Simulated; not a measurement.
```cif
data_structure
_symmetry_space_group_name_H-M 'P 1'
_symmetry_Int_Tables_number 1
_cell_length_a 4.0558
_cell_length_b 4.0558
_cell_length_c 4.9320
_cell_angle_alpha 90.000
_cell_angle_beta 90.000
_cell_angle_gamma 120.000
_cell_volume 70.26
loop_
_atom_site_label
_atom_site_type_symbol
_atom_site_fract_x
_atom_site_fract_y
_atom_site_fract_z
_atom_site_occupancy
Al1 Al 0.00000 0.00000 0.00000 1
Al2 Al 0.33333 0.66667 0.35086 1
Al3 Al 0.66667 0.33333 0.64914 1
Cu1 Cu 0.33333 0.66667 0.84151 1
Cu2 Cu 0.66667 0.33333 0.15849 1
```

Space group P-3m1; a cell that goes back to a database of computed crystals (as listed there, or changed since), not necessarily the ambient phase; computed without spin polarisation.

Level of theory: DFT LDA, scalar-relativistic, plane waves, PAW.

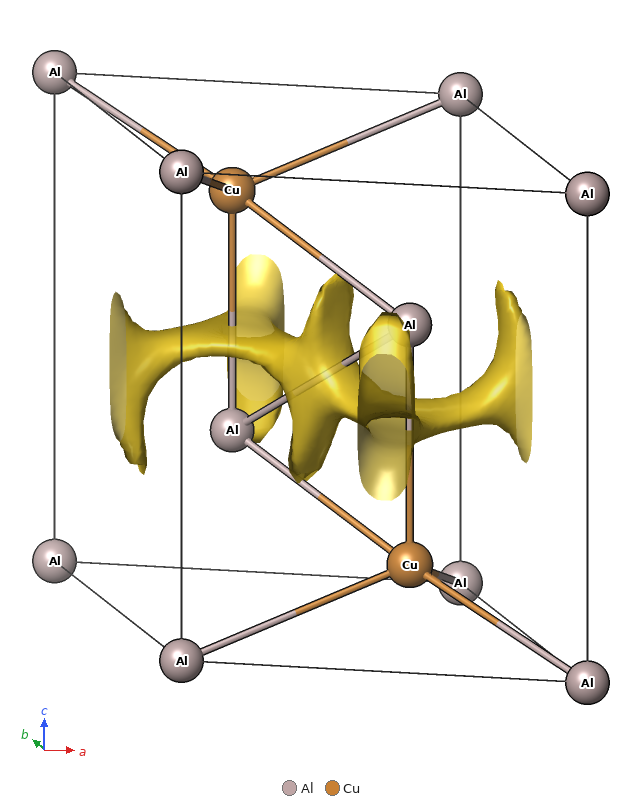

Al3Cu2. Isosurface of the electron localisation function at 0.65 (yellow), seen slightly off an axis. Only the valence region is drawn (cores and ρ < 0.01 e/Å³ removed). Sticks mark near contacts.

> Where are the electrons localised?

The ELF exceeds this value in sheets that run through the cell in two directions, counted in one cell of 5 atoms. Any copies at cell faces, edges or corners count once.

Values along some short contacts:
Al–Cu (2.42 Å): the ELF peaks at about 0.70 between the atoms. Al–Al (2.77 Å): the ELF peaks at about 0.70 between the atoms.

A run of the LDA cell relaxation behind this (5 atoms in its input) took 41 s on 2 threads of AMD EPYC 7R43 (Zen 3), with a peak memory of 0.56 GiB. Launch command: `dft run input.yaml --threads 2 --pin off --max-ram 5120MiB --backend cpu --events-out ev --progress --plain --runs-dir out`. The host was shared, so the time is rough. The program was a development build.
